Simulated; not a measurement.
**What a change does: single-point calculation on W**

System: W (Fm-3m, 1 atom in the cell).
Method of the first run: DFT r2SCAN, scalar-relativistic, plane waves, PAW, no spin polarisation.

The structure derives from an entry of the Crystallography Open Database. Text and figures count atoms from 1; the logs count them from 0 in places.

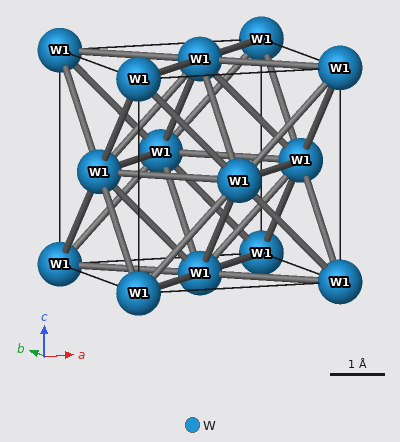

The structure as given in the input (ball-and-stick view of the cell 4 times as large as that of the calculation, set on its symmetry axes, seen slightly off an axis; atoms are numbered from 1 in the order of the input). An atom can appear more than once, as a periodic image. Near neighbours in the periodic cell (some may lie outside the picture): W has 12 W at 2.87 Å.

## Input, the first run
```yaml
crystal:
  lattice:
    - [0.0, 2.03, 2.03]
    - [2.03, 0.0, 2.03]
    - [2.03, 2.03, 0.0]
  atoms:
    - { symbol: W, position: [0.0, 0.0, 0.0] }
basis:
  ecutwfc: 500
kpoints:
  mp_grid: { grid: [22, 22, 22] }
hamiltonian:
  xc: r2scan
scf:
  occupations: { method: gaussian, width: 0.15 }
output:
  forces: true
  stress: true
  eigenvalues: true
```

Command:
```bash
dft run input.yaml --threads 1 --pin off --max-ram 2560MiB --backend cpu --events-out ev --progress --plain --runs-dir out
```

Hardware: 1 thread of Intel Xeon (Granite Rapids), 192 GiB of memory available, shared host.

## Output, shortened to warnings, some set-up lines, iterations and results (the first run)
```
Basis set: ecut = 500 eV, 411 PW (Γ), exchange–correlation on 96×96×96 points (64 copies of the dense FFT grid, shifted against one another)
Symmetry: 48 space group operations
k-points: 328 of 10648
Initial density: superposition of atomic densities (neutral atoms: chi_scale 0, normalization atom), corrected by the library's trained network
[...]
SCF iter   1: F=—  HF=-10396.720777 eV  |F-HF|=—  |Δ(HF+E_count)|=         —  Δρ=6.03e-3  dr2=2.95e-3  dr2_τ=3.96e-2  ethr=1.77e-3  ⟨swp⟩=5.0  Hψ=20682  notcnv=0
SCF iter   2: F=—  HF=-10396.731220 eV  |F-HF|=—  |Δ(HF+E_count)|=   1.04e-2  Δρ=2.90e-3  dr2=3.69e-4  dr2_τ=8.91e-5  ethr=2.11e-5  ⟨swp⟩=2.3  Hψ=7758  notcnv=0
SCF iter   3: F=—  HF=-10396.731623 eV  |F-HF|=—  |Δ(HF+E_count)|=   4.02e-4  Δρ=1.06e-3  dr2=5.08e-5  dr2_τ=1.50e-5  ethr=2.64e-6  ⟨swp⟩=2.4  Hψ=4664  notcnv=0
SCF iter   4: F=—  HF=-10396.731674 eV  |F-HF|=—  |Δ(HF+E_count)|=   5.13e-5  Δρ=4.14e-5  dr2=1.28e-7  dr2_τ=3.26e-8  ethr=3.63e-7  ⟨swp⟩=2.7  Hψ=5480  notcnv=0
SCF iter   5: F=-10396.731674 eV  HF=-10396.731674 eV  |F-HF|=3.94e-9  |Δ(HF+E_count)|=   8.76e-8  Δρ=7.51e-6  dr2=2.71e-9  dr2_τ=3.64e-10  ethr=9.12e-10  ⟨swp⟩=2.0  Hψ=5553  …
SCF iter   6: F=-10396.731674 eV  HF=-10396.731674 eV  |F-HF|=2.73e-11  |Δ(HF+E_count)|=   4.68e-9  Δρ=7.99e-7  dr2=5.05e-11  dr2_τ=4.20e-12  ethr=1.94e-11  ⟨swp⟩=2.2  …
SCF 1 converged in 6 iterations: F = -10396.731674 eV  dr2 = 5.05e-11
SCF converged after 6 iterations
Free energy (F): -10396.731674 eV
Harris-Foulkes:  -10396.731674 eV  (|F-HF|=2.73e-11)
Internal energy: -10396.717346 eV  (E = F + TS)
E sigma→0 (E₀):  -10396.724510 eV
Entropy (-TS):   -0.014328 eV (-14.328 meV/atom)
Fermi energy:    20.684030 eV
--- Per-component energies (eV) ---
  E_band       = -112.967836
  E_kinetic    = 448.698938
  E_local      = -638.074880  (includes V_loc(G=0)·N_el)
  E_nonlocal   = 1.284474
  E_hartree    = 226.703472
  E_xc         = -248.127679
  E_vxc        = -258.673351  (∫ρ·V_xc dr)
  E_paw        = -8593.018099  (= ΣΔE_a)
  E_vpaw       = -133.011971  (= ΣTr[D̂ρ^β])
  E_aug_tail   = -0.000040  (compensation charges beyond the density's cutoff)
  E_vtau       = 13.402151  (kinetic-family band-sum trace: ∫τ·v_τ [+ j·A + Jᵃ·Aᵃ] dr)
  E_ewald      = -1593.595583
  E_core_change = -0.587949  (= ΣΔE_core)
  E_smearing   = -0.014328  (= −TS)
  E_closure    = 0.000000  (closes the sum)
  Σ components = -10396.731674   (vs F -10396.731674, Δ=0.00e0)
--- Forces (eV/Å), atoms counted from 1 ---
  atom   1  W     -0.00000000     0.00000000     0.00000000
  max |Σ_I F_I| component: 1.85e-32 eV/Å
--- Stress (GPa, compression-positive) ---
       -9.002232       0.000000       0.000000
        0.000000      -9.002232      -0.000000
       -0.000000       0.000000      -9.002232
  P = ⅓ Tr σ = -9.0022 GPa (-90.022 kbar)
```

The second run used a changed input.

## The two runs side by side

| quantity | the first run | the second run |
| --- | --- | --- |
| outcome | converged | converged |
| free energy per atom (eV) | −10396.7317 | −10396.7307 |
| energy per atom, smearing taken to zero (eV) | −10396.7245 | −10396.7231 |
| gap on the mesh (eV) | 0.00 | 0.00 |
| pressure (GPa) | −9.00 | −8.84 |
| largest force (eV/Å) | 0.000 | 0.000 |
| SCF iterations | 6 | 6 |
| irreducible k-points | 328 | 256 |
| plane waves at Γ | 411 | 411 |
| wall time (shared host) | 3.6 s | 2.9 s |

Which change of the input explains these differences?

The change (lines with − go, lines with + come):
```diff
-  mp_grid: { grid: [22, 22, 22] }
+  mp_grid: { grid: [20, 20, 20] }
```

The free energy of the second run is 0.9 meV per atom higher, which measures how much it depends on this numerical setting. The pressure goes from −9.00 to −8.84 GPa. The number of SCF iterations is the same. The irreducible k-points go from 328 to 256.

## Output, shortened to warnings, some set-up lines, iterations and results (the second run)
```
Basis set: ecut = 500 eV, 411 PW (Γ), exchange–correlation on 96×96×96 points (64 copies of the dense FFT grid, shifted against one another)
Symmetry: 48 space group operations
k-points: 256 of 8000
Initial density: superposition of atomic densities (neutral atoms: chi_scale 0, normalization atom), corrected by the library's trained network
[...]
SCF iter   1: F=—  HF=-10396.719681 eV  |F-HF|=—  |Δ(HF+E_count)|=         —  Δρ=5.92e-3  dr2=2.74e-3  dr2_τ=3.96e-2  ethr=1.77e-3  ⟨swp⟩=5.0  Hψ=16014  notcnv=0
SCF iter   2: F=—  HF=-10396.730288 eV  |F-HF|=—  |Δ(HF+E_count)|=   1.06e-2  Δρ=2.92e-3  dr2=3.75e-4  dr2_τ=8.65e-5  ethr=1.96e-5  ⟨swp⟩=2.3  Hψ=6083  notcnv=0
SCF iter   3: F=—  HF=-10396.730696 eV  |F-HF|=—  |Δ(HF+E_count)|=   4.08e-4  Δρ=1.02e-3  dr2=4.74e-5  dr2_τ=1.44e-5  ethr=2.68e-6  ⟨swp⟩=2.4  Hψ=3689  notcnv=0
SCF iter   4: F=—  HF=-10396.730744 eV  |F-HF|=—  |Δ(HF+E_count)|=   4.83e-5  Δρ=3.94e-5  dr2=1.02e-7  dr2_τ=2.89e-8  ethr=3.39e-7  ⟨swp⟩=2.7  Hψ=4289  notcnv=0
SCF iter   5: F=-10396.730744 eV  HF=-10396.730744 eV  |F-HF|=3.34e-9  |Δ(HF+E_count)|=   9.32e-8  Δρ=6.85e-6  dr2=2.21e-9  dr2_τ=3.77e-10  ethr=7.29e-10  ⟨swp⟩=2.1  Hψ=4377  …
SCF iter   6: F=-10396.730744 eV  HF=-10396.730744 eV  |F-HF|=1.64e-11  |Δ(HF+E_count)|=   3.97e-9  Δρ=6.29e-7  dr2=3.10e-11  dr2_τ=2.88e-12  ethr=1.58e-11  ⟨swp⟩=2.2  …
SCF 1 converged in 6 iterations: F = -10396.730744 eV  dr2 = 3.10e-11
SCF converged after 6 iterations
Free energy (F): -10396.730744 eV
Harris-Foulkes:  -10396.730744 eV  (|F-HF|=1.64e-11)
Internal energy: -10396.715517 eV  (E = F + TS)
E sigma→0 (E₀):  -10396.723130 eV
Entropy (-TS):   -0.015228 eV (-15.228 meV/atom)
Fermi energy:    20.676847 eV
--- Per-component energies (eV) ---
  E_band       = -112.998320
  E_kinetic    = 448.687027
  E_local      = -638.010843  (includes V_loc(G=0)·N_el)
  E_nonlocal   = 1.266601
  E_hartree    = 226.667440
  E_xc         = -248.130063
  E_vxc        = -258.671851  (∫ρ·V_xc dr)
  E_paw        = -8593.012107  (= ΣΔE_a)
  E_vpaw       = -133.003224  (= ΣTr[D̂ρ^β])
  E_aug_tail   = -0.000040  (compensation charges beyond the density's cutoff)
  E_vtau       = 13.399201  (kinetic-family band-sum trace: ∫τ·v_τ [+ j·A + Jᵃ·Aᵃ] dr)
  E_ewald      = -1593.595583
  E_core_change = -0.587949  (= ΣΔE_core)
  E_smearing   = -0.015228  (= −TS)
  E_closure    = 0.000000  (closes the sum)
  Σ components = -10396.730744   (vs F -10396.730744, Δ=0.00e0)
--- Forces (eV/Å), atoms counted from 1 ---
  atom   1  W     -0.00000000     0.00000000    -0.00000000
  max |Σ_I F_I| component: 2.05e-32 eV/Å
--- Stress (GPa, compression-positive) ---
       -8.837200       0.000000       0.000000
       -0.000000      -8.837200      -0.000000
        0.000000      -0.000000      -8.837200
  P = ⅓ Tr σ = -8.8372 GPa (-88.372 kbar)
```

For both runs: Spin–orbit coupling is left out, which matters for W. For the first run: The cell is under a tension of 9.0 GPa at this level, so it is not at its volume of zero pressure. For the second run: The cell is under a tension of 8.8 GPa at this level, so it is not at its volume of zero pressure.
